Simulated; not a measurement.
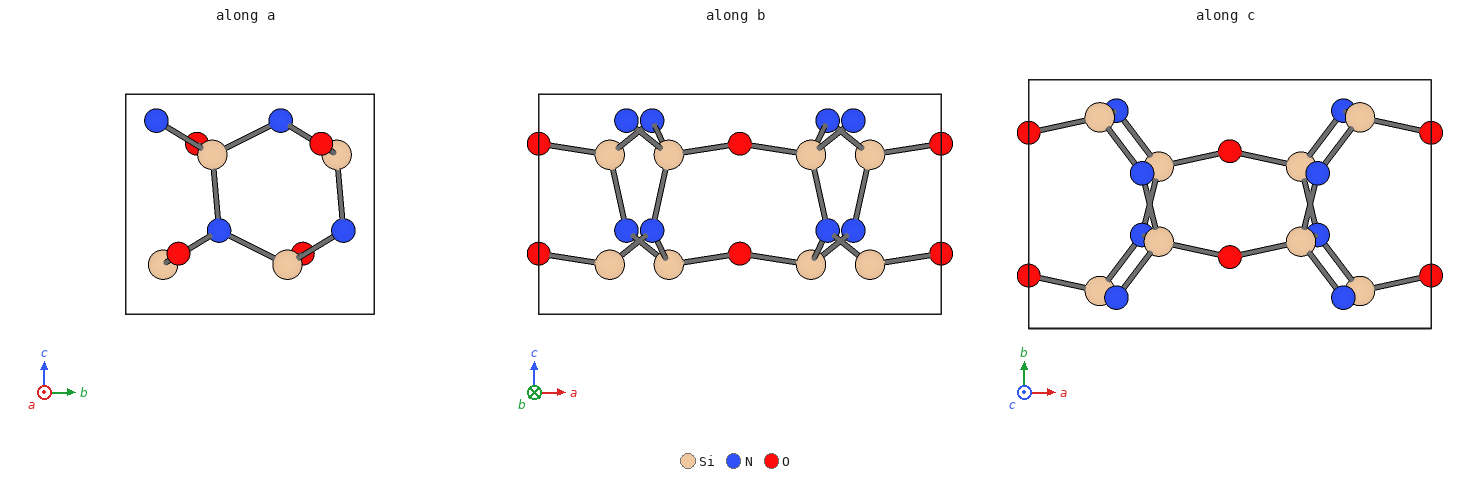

Structure drawing (ball-and-stick), viewed along the a axis, along the b axis and along the c axis. The edges of the conventional unit cell are marked.

Edges and angles: a = 8.96 Å, b = 5.54 Å, c = 4.90 Å, α = 90.00°, β = 90.00°, γ = 90.00°.

Sticks join N–Si up to 2.11 Å, O–Si up to 2.05 Å (cut-off distances).

Q: Determine the stoichiometry.

A: Si₂N₂O. The cell holds 8 Si, 8 N, 4 O, counting shared atoms by their share.

Q: Which of the Bravais lattices applies?

A: Base-centred orthorhombic.

Q: Which of the 230 space groups is it?

A: Cmc2_1 (No. 36), with Si on 8b, N on 8b and O on 4a.

Q: Which atoms are bonded to O?

A: Two Si in a bent arrangement at about 1.6 Å.

Its origin is a structure as deposited in the Crystallography Open Database. Atoms and cell were optimised with DFT PBE, scalar-relativistic, plane waves, PAW.

Time and hardware: the PBE cell relaxation behind this (10 atoms in its input) took 21 s of wall time on 2 threads of Intel Xeon at 2.5 GHz (Skylake/Cascade Lake), with a peak memory of 0.41 GiB. The host was shared, and the program was a development build.
